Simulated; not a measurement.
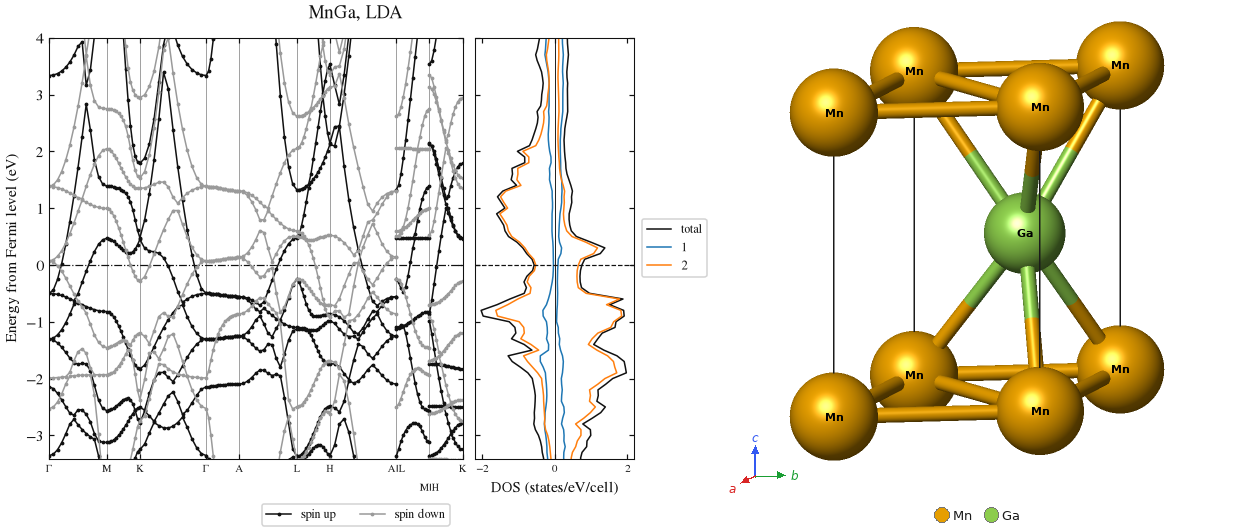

Band structure and density of states, beside the structure. Energies are counted from the Fermi level. The partial curves are projected on Löwdin-orthogonalised atomic shells. Spin-down states are drawn negative.

Calculation on MnGa, space group P-6m2 (No. 187), 2 atoms in the cell; a = 2.74 Å, b = 2.74 Å, c = 4.10 Å, α = 90.00°, β = 90.00°, γ = 120.00°.

Level of theory: DFT LDA, scalar-relativistic, plane waves, PAW, spin-polarised, 18×18×10 k mesh.

Assign each number in the legend. The candidates: Ga, Mn.

1 is Ga; 2 is Mn.

Is there a gap at the Fermi level?

A metal: 2 spin-up and 2 spin-down bands cross the Fermi level along this path.

The cell is at −13 GPa in this functional.

Time and hardware: the LDA single point behind this (2 atoms in its input) needed 65 s of wall time on one thread of Intel Xeon Platinum 8488C (Sapphire Rapids), with a peak memory of 0.59 GiB. The host was shared, and the program was a development build.
